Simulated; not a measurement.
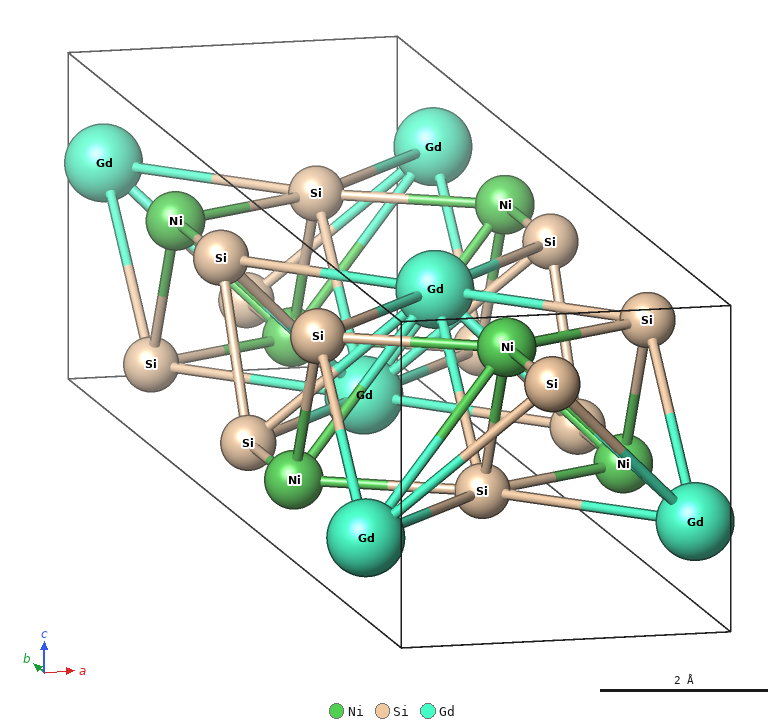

Ball-and-stick model, viewed slightly off an axis. Thin lines show the conventional unit cell, with boundary atoms drawn in all their periodic places.

Edges and angles: a = 4.06 Å, b = 16.66 Å, c = 3.99 Å, α = 90.00°, β = 90.00°, γ = 90.00°.

The composition is GdSi$_{2}$Ni.

What kind of lattice is this?

Base-centred orthorhombic.

What space-group symmetry does the structure have?

Cmcm (No. 63), with Ni on 4c, Si on 4c, Si on 4c and Gd on 4c.

What kind of network do the bonds form?

The bonds build a three-dimensional framework.

The cell started as a structure based on an entry of the Materials Project, with elements exchanged, so it need not be a known form of the compound. Earlier steps of the study, as a rule a relaxation of our own, may have changed the cell and positions, so they can lie some per cent off the listed ones. A calculation with the program used it as input.

Timing: the PBE single point behind this (8 atoms in its input) took 8.8 s of wall time on 8 threads of Arm Neoverse V1, with a peak memory of 0.92 GiB. The host was shared with other jobs. The program was a development build.
